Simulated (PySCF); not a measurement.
# trifluoromethane (CHF₃): NMR shifts and spin-spin couplings

What NMR shifts and spin-spin couplings should trifluoromethane (CHF₃) (`FC(F)F`) show?

Programs: PySCF 2.14.0, with density-fitted response routines of our own. Each step states its level of theory. These are calculated values for one molecule in the gas phase, unless marked as measured. Atoms are numbered from 0 throughout.

**What was measured.**

Jackowski, Slowinski, Molecules 2023, 28, 1499 reports, for the gas: ¹H shielding of H4 24.583 ppm; ¹³C shielding of C1 68.738 ppm; ¹⁹F shielding of F0, F2, F3 273.988 ppm.

The results are compared with them further down.

**1. The starting structure**

5 atoms, charge 0, multiplicity 1; geometry from: GFN2-xTB.

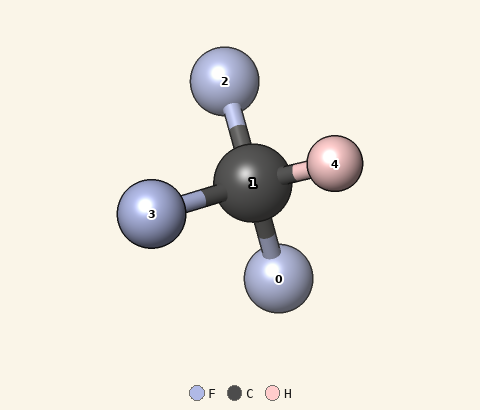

As it starts; fluorine light blue, carbon dark grey, hydrogen pink, atoms numbered; sticks join atoms by distance.

**2. NMR shieldings: PBE0/pcSseg-1**

What the job is given:

```
{"job": {"kind": "nmr", "xc": "PBE0", "basis": "pcSseg-1"}, "charge": 0, "multiplicity": 1}
F     -0.901942    -0.816233    -0.481161
C      0.004922    -0.007585     0.054265
F      1.177602    -0.256588    -0.516347
F     -0.336957     1.245821    -0.219503
H      0.064998    -0.162564     1.145561
```

Level: GIAO PBE0/pcSseg-1 NMR shielding, non-relativistic, gas phase.

The program printed:

```text
coarse grid: 4968 points
cycle   1  E = -337.7424618093  dE =  6.111e-01  |g| = 8.083e-01  |ddm| = 1.761e+00
cycle   2  E = -337.6486486762  dE =  9.381e-02  |g| = 1.160e+00  |ddm| = 8.165e-01
cycle   3  E = -337.8478019564  dE = -1.992e-01  |g| = 2.569e-02  |ddm| = 4.762e-01
cycle   4  E = -337.8478840512  dE = -8.209e-05  |g| = 1.093e-02  |ddm| = 1.762e-02
cycle   5  E = -337.8479013959  dE = -1.734e-05  |g| = 1.740e-03  |ddm| = 6.653e-03
cycle   6  E = -337.8479020217  dE = -6.257e-07  |g| = 1.678e-04  |ddm| = 1.343e-03
final grid: 51392 points
cycle   7  E = -337.8903012203  dE = -2.772e-05  |g| = 4.429e-03  |ddm| = 1.006e-02
cycle   8  E = -337.8902991656  dE =  2.055e-06  |g| = 5.972e-03  |ddm| = 4.484e-03
cycle   9  E = -337.8903046389  dE = -5.473e-06  |g| = 2.906e-04  |ddm| = 2.410e-03
cycle  10  E = -337.8903046530  dE = -1.409e-08  |g| = 1.110e-04  |ddm| = 2.540e-04
cycle  11  E = -337.8903046550  dE = -1.976e-09  |g| = 1.442e-05  |ddm| = 6.496e-05
cycle  12  E = -337.8903046550  dE = -1.660e-11  |g| = 9.151e-06  |ddm| = 9.260e-06
converged SCF energy = -337.8903046550

GIAO shielding tensors (ppm)
atom      isotropic    diamagn.    paramagn.     s11        s22        s33       span
  0 F      263.210     471.848    -208.638    178.752    266.233    344.646    165.894
  1 C       62.557     236.259    -173.702     47.305     70.181     70.186     22.880
  2 F      263.237     471.838    -208.601    178.815    266.281    344.614    165.799
  3 F      263.231     471.844    -208.613    178.799    266.271    344.623    165.824
  4 H       25.077      26.494      -1.417     22.620     22.621     29.990      7.370
```

Wall time 3.9 s (1 thread, shared host).

The references, computed at this level on geometries of the same kind, shield at (ppm): ¹H TMS 31.72, ¹³C TMS 186.9, ¹⁹F CFCl3 170.9. Their shielding less the atom's gives the shift. The references are single molecules in the gas phase, so shifts against H2O, NH3, PH3, H3PO4 or CFCl3 are not on the usual liquid scales and can be off by tens of ppm. Atoms listed in one row are averaged.

```tsv
atoms	environment	σ (ppm)	δ (ppm)	δ scaled to CDCl3	measured
C1	CF3 carbon	62.6	124.4	119.5	68.7 (σ)
H4	hydrogen on a CF3 carbon	25.08	6.64	6.37	24.58 (σ)
F0, F2, F3	fluorine of a CF3 group	263.2	-92.3	–	274.0 (σ)
```

The scaled column applies a straight-line fit of computed shieldings to shifts measured in CDCl3, and one for carbons that bear F (root-mean-square error 0.16 ppm for H, 1.9 ppm for C).

Sources of the measured values: gas, zero density; Jackowski, Slowinski, Molecules 2023, 28, 1499. (σ) marks an absolute shielding.

The run also stored atomic charges by several schemes (e):

```tsv
atoms	Mulliken	IAO	Hirshfeld	ESP fit
F0, F2, F3	-0.26	-0.28	-0.10	-0.18
C1	0.70	0.70	0.23	0.44
```

ESP fit charges:

```tsv
atom	value (e)
F0	-0.18
C1	0.44
F2	-0.18
F3	-0.18
H4	0.09
```

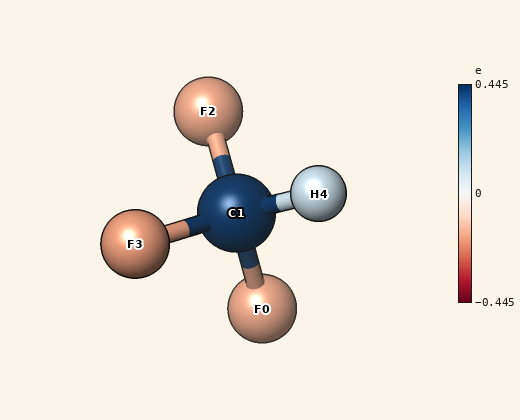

ESP fit charges, as colours on the atoms.

Mayer bond orders: F0–C1 1.03, C1–F2 1.03, C1–F3 1.03.

**3. Spin-spin couplings: B3LYP/pcJ-1**

What the job is given:

```
{"job": {"kind": "j", "xc": "B3LYP", "basis": "pcJ-1"}, "charge": 0, "multiplicity": 1}
F     -0.901942    -0.816233    -0.481161
C      0.004922    -0.007585     0.054265
F      1.177602    -0.256588    -0.516347
F     -0.336957     1.245821    -0.219503
H      0.064998    -0.162564     1.145561
```

Method: B3LYP/pcJ-1 indirect spin-spin coupling, non-relativistic, gas phase.

The program printed:

```text
coarse grid: 4968 points
cycle   1  E = -338.0927270764  dE =  5.888e-01  |g| = 8.589e-01  |ddm| = 1.743e+00
cycle   2  E = -337.9536754045  dE =  1.391e-01  |g| = 1.332e+00  |ddm| = 8.849e-01
cycle   3  E = -338.2053898451  dE = -2.517e-01  |g| = 2.550e-02  |ddm| = 5.322e-01
cycle   4  E = -338.2054615982  dE = -7.175e-05  |g| = 1.011e-02  |ddm| = 1.515e-02
cycle   5  E = -338.2054738596  dE = -1.226e-05  |g| = 2.351e-03  |ddm| = 5.778e-03
cycle   6  E = -338.2054749261  dE = -1.066e-06  |g| = 2.053e-04  |ddm| = 1.654e-03
final grid: 51392 points
cycle   7  E = -338.2422131416  dE = -1.273e-04  |g| = 5.270e-03  |ddm| = 9.327e-03
cycle   8  E = -338.2422094616  dE =  3.680e-06  |g| = 7.303e-03  |ddm| = 4.671e-03
cycle   9  E = -338.2422166531  dE = -7.192e-06  |g| = 2.039e-04  |ddm| = 2.826e-03
cycle  10  E = -338.2422166588  dE = -5.648e-09  |g| = 4.751e-05  |ddm| = 1.144e-04
cycle  11  E = -338.2422166590  dE = -2.127e-10  |g| = 2.616e-05  |ddm| = 2.900e-05
converged SCF energy = -338.2422166590

Indirect spin-spin couplings (Hz)
  i      j    bonds     total        FC       PSO       DSO        SD
  0 F    1 C    1   -349.314  -322.999   -35.840     1.176     8.348
  0 F    2 F    2     65.519    37.648   -24.216    -0.862    52.950
  0 F    3 F    2     65.486    37.521   -24.128    -0.862    52.955
  0 F    4 H    2     87.953    92.751    -0.695    -1.251    -2.853
  1 C    2 F    1   -349.343  -323.007   -35.854     1.176     8.342
  1 C    3 F    1   -349.348  -323.016   -35.851     1.176     8.343
  1 C    4 H    1    240.817   239.843    -1.179     1.710     0.443
  2 F    3 F    2     65.093    37.225   -24.199    -0.863    52.930
  2 F    4 H    2     87.956    92.752    -0.693    -1.251    -2.852
  3 F    4 H    2     87.974    92.771    -0.694    -1.251    -2.852
```

Run time: 5.3 s. Hardware: 1 thread, shared host.

A choice of the couplings up to four bonds, sorted by the number of bonds, with means over like pairs; isotopes 13C, 19F, 1H:

```tsv
pair	bonds	J (Hz)	Fermi contact (Hz)	measured size
F0–C1	1	-349.3	-323.0	272.3
C1–H4	1	240.8	239.8	239.1
F0–H4	2	88.0	92.8	79.9
F0–F2	2	65.4	37.5	–
```

Measured values: liquid or solution (compiled); San Fabian, Garcia de la Vega, Suardiaz et al., Magn. Reson. Chem. 2013, 51, 775 (SI); gas, zero-density limit; Jackowski, Slowinski, Molecules 2023, 28, 1499.

Joined with the shifts from before (PBE0/pcSseg-1, unscaled), the couplings predict the line list below for 300 MHz.

¹H NMR δ 6.64 (q, J = 88.0 Hz, 1H).

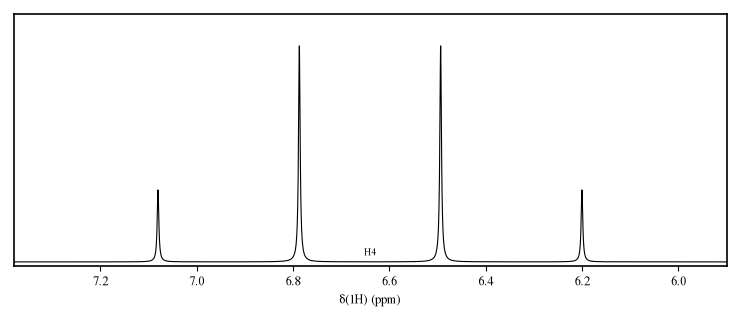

Simulated proton spectrum at 300 MHz, by exact diagonalisation of each spin system; lines 1.2 Hz wide, exchangeable protons uncoupled.

**4. What came out**

| quantity | value |
| --- | --- |
| ¹³C shifts against TMS (PBE0/pcSseg-1) | 124.4 ppm |
| ¹H shifts against TMS (PBE0/pcSseg-1) | 6.64 ppm |
| ¹⁹F shifts against CFCl3 (PBE0/pcSseg-1, means over atoms taken as alike) | -92.3 ppm |
| measured, and computed on the same scale | H4 σ 24.58, 25.08; C1 σ 68.7, 62.6; F0 σ 274.0, 263.2 ppm |
| largest coupling of the table (B3LYP/pcJ-1) | ¹J(F,C) F0–C1, -349.3 Hz |

**Reading.** At PBE0/pcSseg-1: The largest span, 166 ppm, is at F0, F2, F3, where the paramagnetic term is -209 ppm. The one measured ¹H shielding is missed by +0.49 ppm (computed less measured, unscaled). The one measured ¹³C shielding is missed by -6.2 ppm (computed less measured, unscaled). The one measured ¹⁹F shielding is missed by -10.8 ppm (computed less measured, unscaled). Vibration and temperature are missing from the calculation, so part of the miss against the measured shifts is not the functional's. Of the pairs tabulated at B3LYP/pcJ-1, F0–C1 (mean over like pairs) couples most strongly (-349.3 Hz; Fermi contact -323.0 Hz). Density functionals describe couplings to fluorine poorly, F–F couplings above all, so those rows are rough. The 3 measured couplings differ from the computed sizes by 28.9 Hz on average; vibrational averaging and surroundings are not included.
